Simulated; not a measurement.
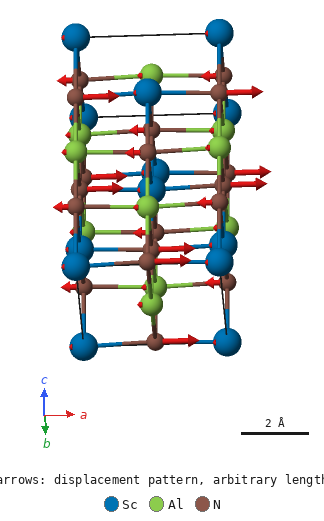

One vibrational mode of crystalline ScAlN2 at the zone centre. The red arrows give the relative displacements of the atoms. The picture is a ball-and-stick view of the conventional cell (2 times the calculation's cell), seen from a free direction. Lengths and directions refer to the drawn axes.

Computed with DFT PBEsol, scalar-relativistic, plane waves, PAW.

Input
```yaml
crystal:
  lattice:
    - [-2.1748475949, 2.1748475949, 4.1732326356]
    - [2.1748475949, -2.1748475949, 4.1732326356]
    - [2.1748475949, 2.1748475949, -4.1732326356]
  atoms:
    - { symbol: Sc, position: [0.75, 0.25, 0.5] }
    - { symbol: Sc, position: [0.0, 0.0, 0.0] }
    - { symbol: Al, position: [0.25, 0.75, 0.5] }
    - { symbol: Al, position: [0.5, 0.5, 0.0] }
    - { symbol: "N", position: [0.4885064509, 0.9885064509, 0.5] }
    - { symbol: "N", position: [0.2614935491, 0.2614935491, 0.0] }
    - { symbol: "N", position: [0.0114935491, 0.5114935491, 0.5] }
    - { symbol: "N", position: [0.7385064509, 0.7385064509, 0.0] }
basis:
  ecutwfc: 420
kpoints:
  mp_grid: { grid: [10, 10, 10] }
hamiltonian:
  xc: pbesol
scf:
  occupations: { method: gaussian, width: 0.05 }
output:
  eigenvalues: true
phonons:
  method: fd
  supercell: [1, 1, 1]
  amplitude: 0.02
  eigenvectors: true
  dielectric: false
```

Launched with:
```bash
dft run input.yaml --threads 2 --pin off --max-ram 5120MiB --backend cpu --events-out ev --progress --plain --runs-dir out
```

Frequencies are those without the non-analytic (LO–TO) term.

Question: Give the symmetry, activity and frequency of this mode.

Answer: This is the E_u mode (doubly degenerate; one member of the set is drawn) at 565 cm⁻¹, optical level 11 of 14, counted from below, infrared-active by symmetry. All motion is along a; the kinetic energy is shared as N 95 %, Al 3 %, Sc 2 %.

The PBEsol phonon run behind this took 2 min of wall time on 2 threads of Intel Xeon Platinum 8488C (Sapphire Rapids), with a peak memory of 0.91 GiB. The host was shared, so the time is rough. The program was a development build.
